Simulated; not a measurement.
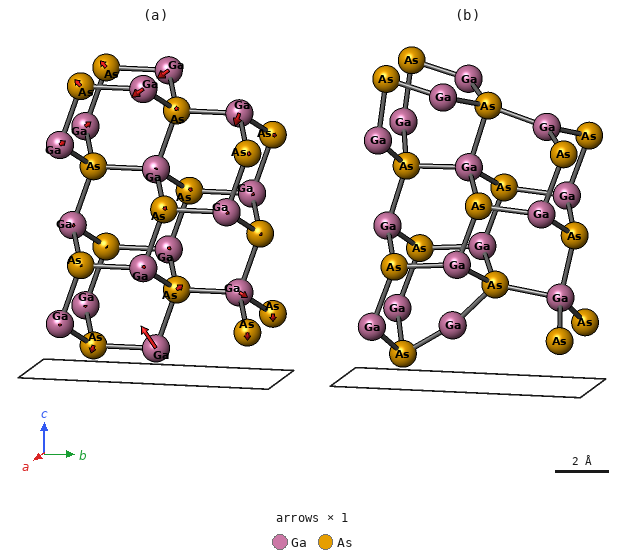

The structure of a slab of composition GaAs (cut from the F-43m phase) before (left) and after (right) a relaxation, at one scale. The red arrows give the displacements, at their true length.

The picture is a ball-and-stick view of the cell of the calculation, outlined in the plane, without the vacuum (origin shifted), seen slightly off an axis.

Case: (2 1 1) slab, atoms relaxed. The slab is the (2 1 1) face of GaAs.

These are results of an electronic-structure code, DFT PBEsol, scalar-relativistic, plane waves, PAW, not measurements.

The input:
```yaml
crystal:
  lattice:
    - [4.0010046524, 0.0, 0.0]
    - [0.0, 9.8004198569, 0.0]
    - [0.0, 0.0, 25.3949150089]
  atoms:
    - { symbol: Ga, position: [0.5, 0.6666666667, 0.2953347155] }
    - { symbol: As, position: [0.5, 0.4166666667, 0.2953347155] }
    - { symbol: Ga, position: [0.0, 0.3333333333, 0.3408158899] }
    - { symbol: As, position: [0.0, 0.0833333333, 0.3408158899] }
    - { symbol: Ga, position: [0.5, 0.0, 0.3862970642] }
    - { symbol: As, position: [0.5, 0.75, 0.3862970642] }
    - { symbol: Ga, position: [0.0, 0.6666666667, 0.4317782385] }
    - { symbol: As, position: [0.0, 0.4166666667, 0.4317782385] }
    - { symbol: Ga, position: [0.5, 0.3333333333, 0.4772594128] }
    - { symbol: As, position: [0.5, 0.0833333333, 0.4772594128] }
    - { symbol: Ga, position: [0.0, 0.0, 0.5227405872] }
    - { symbol: As, position: [0.0, 0.75, 0.5227405872] }
    - { symbol: Ga, position: [0.5, 0.6666666667, 0.5682217615] }
    - { symbol: As, position: [0.5, 0.4166666667, 0.5682217615] }
    - { symbol: Ga, position: [0.0, 0.3333333333, 0.6137029358] }
    - { symbol: As, position: [0.0, 0.0833333333, 0.6137029358] }
    - { symbol: Ga, position: [0.5, 0.0, 0.6591841101] }
    - { symbol: As, position: [0.5, 0.75, 0.6591841101] }
    - { symbol: Ga, position: [0.0, 0.6666666667, 0.7046652845] }
    - { symbol: As, position: [0.0, 0.4166666667, 0.7046652845] }
basis:
  ecutwfc: 420
kpoints:
  mp_grid: { grid: [9, 4, 1] }
hamiltonian:
  xc: pbesol
scf:
  occupations: { method: gaussian, width: 0.05 }
output:
  forces: true
  eigenvalues: true
relax:
  adjacent_minimum: "off"
  f_tol: 0.02
  max_steps: 60
efield:
  axis: 3
  dipole_correction: true
  ramp_width: 0.04
```

Command:
```bash
dft run input.yaml --threads 4 --pin off --max-ram 10240MiB --backend cpu --events-out ev --progress --plain --runs-dir out
```

**What changed between the two?**

After 11 geometry steps the energy has fallen by 1.891 eV per cell of the calculation. The largest force component goes from 1.2 to 0.019 eV/Å. The atom that moves furthest relative to the layer's centre is Ga1 (1.05 Å at 35° to the normal (+c side)). Largest moves by element: Ga 1.05 Å, As 0.37 Å. The cell doesn't change. Among the contacts that change: Ga1–As2 2.450 → 2.285 Å, Ga19–As20 2.450 → 2.310 Å, Ga5–As6 2.450 → 2.582 Å, Ga1–As6 2.450 → 2.349 Å. Among the angles between lasting bonds that change: As2–Ga1–As6 109.5° → 166.8°, Ga15–As20–Ga19 109.5° → 82.3°, Ga1–As2–Ga3 109.5° → 87.6°. Cost: 30 min on 4 threads of AMD EPYC 7R43 64-Core Processor (Zen 3), on a shared host, peak memory 4.2 GiB.
